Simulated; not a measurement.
The coordinates of a crystal:

```
CELL_PARAMETERS angstrom
5.68158 0.00000 0.00000
-2.84079 4.92040 0.00000
0.00000 0.00000 6.98492
ATOMIC_POSITIONS crystal
Ba 0.00000 0.00000 0.00000
Ti 0.33333 0.66667 0.17967
O 0.16990 0.33980 0.32090
O 0.16990 0.83010 0.32090
O 0.66020 0.83010 0.32090
Ba 0.66667 0.33333 0.33333
Ti 0.00000 0.00000 0.51300
O 0.83657 0.67313 0.65423
O 0.83657 0.16343 0.65423
O 0.32687 0.16343 0.65423
Ba 0.33333 0.66667 0.66667
Ti 0.66667 0.33333 0.84633
O 0.50323 0.00647 0.98757
O 0.50323 0.49677 0.98757
O 0.99353 0.49677 0.98757
```

Summarise the structure in words.

The material is BaTiO3. Space group: R3m (No. 160). Lattice: rhombohedral (trigonal R). One cell contains 3 Ba, 3 Ti, 9 O, 15 atoms in all. The polyhedra are TiO6 octahedra; they share corners. The coordination shell of Ba holds twelve O in a cuboctahedral arrangement at 2.80 to 2.90 Å. The neighbours of Ti are six O in a distorted octahedral arrangement at 1.89 to 2.14 Å. O sits among four Ba and two Ti in a distorted octahedral arrangement (2.80 to 2.90 Å to Ba, 1.89 to 2.14 Å to Ti). The bonds build a three-dimensional framework.

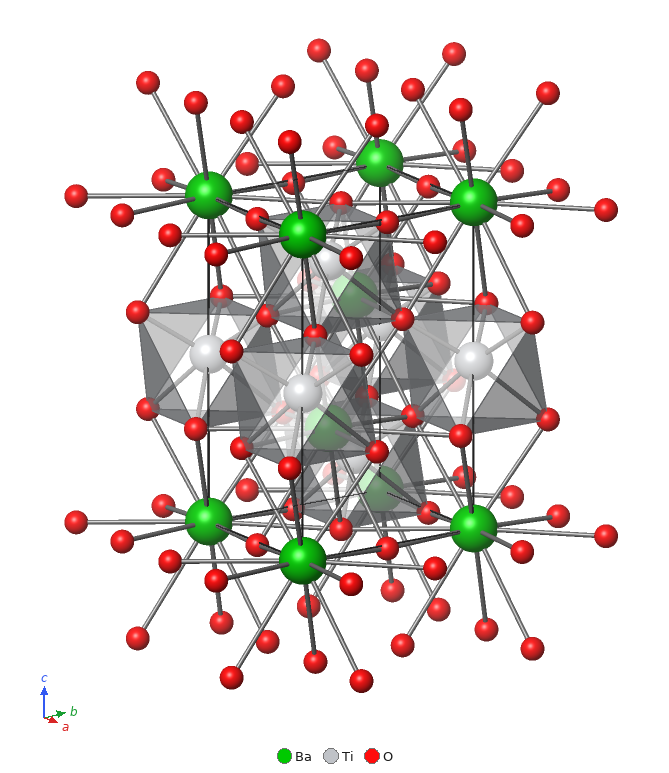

Structure drawing (polyhedral), viewed slightly off an axis. The outline marks the conventional unit cell. A few atoms beyond the faces are included.

Provenance: a structure as deposited in the Crystallography Open Database, scaled to 101.4 % of the listed volume; not relaxed. The program was used for an electronic-structure calculation on it.

Time and hardware: the run behind this (10 atoms in its input) took 2.5 min of wall time on one thread (processor not recorded). The program was a development build.
